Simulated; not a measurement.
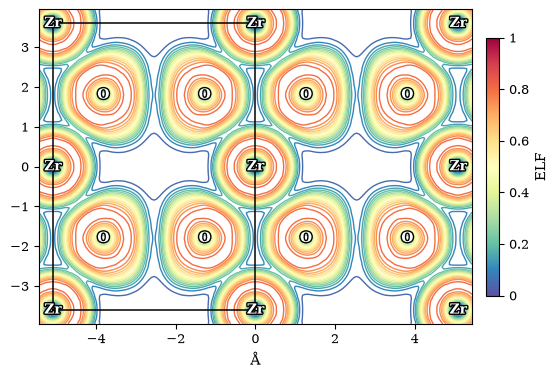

Figure. ZrO2. ELF on the (110) plane of the conventional cell.

Space group Fm-3m; a structure from a database of computed crystals, not necessarily the ambient phase; computed pressure about −8 GPa in this cell.

All numbers below come from an electronic-structure code, Kohn-Sham DFT of a periodic cell, HSEsol, built-in PAW.

```
Zr O
1.0
     5.09015    0.00000    0.00000
     0.00000    5.09015    0.00000
     0.00000    0.00000    5.09015
Zr O
4 8
Direct
  0.00000 0.00000 0.00000
  0.50000 0.50000 0.00000
  0.50000 0.00000 0.50000
  0.00000 0.50000 0.50000
  0.75000 0.25000 0.25000
  0.25000 0.75000 0.25000
  0.25000 0.25000 0.75000
  0.75000 0.75000 0.75000
  0.25000 0.25000 0.25000
  0.75000 0.75000 0.25000
  0.75000 0.25000 0.75000
  0.25000 0.75000 0.75000
```

Interpret the plot.

The plane passes through Zr and O nuclei. Zr–O (2.20 Å): the ELF peaks at about 0.85 in the valence shell of O, 0.6 Å from its nucleus, and drops to about 0.20 between the two atoms (no localised pair shows between them). The features right at Zr lie inside the PAW spheres, where the map follows smoothed inner orbitals and isn't to be read closely.

Does the calculation give a band gap?

It is gapped, with a Kohn–Sham gap of 5.1 eV on the k-point mesh, an upper bound to the gap of this method.

The HSEsol band structure behind this (3 atoms in its input) took 88 s of wall time on 2 threads of Arm Neoverse V2, with a peak memory of 0.75 GiB. Command: `dft run input.yaml --threads 2 --pin off --max-ram 5632MiB --backend cpu --events-out ev --progress --plain --runs-dir out`. The host was shared, and the program was a development build.
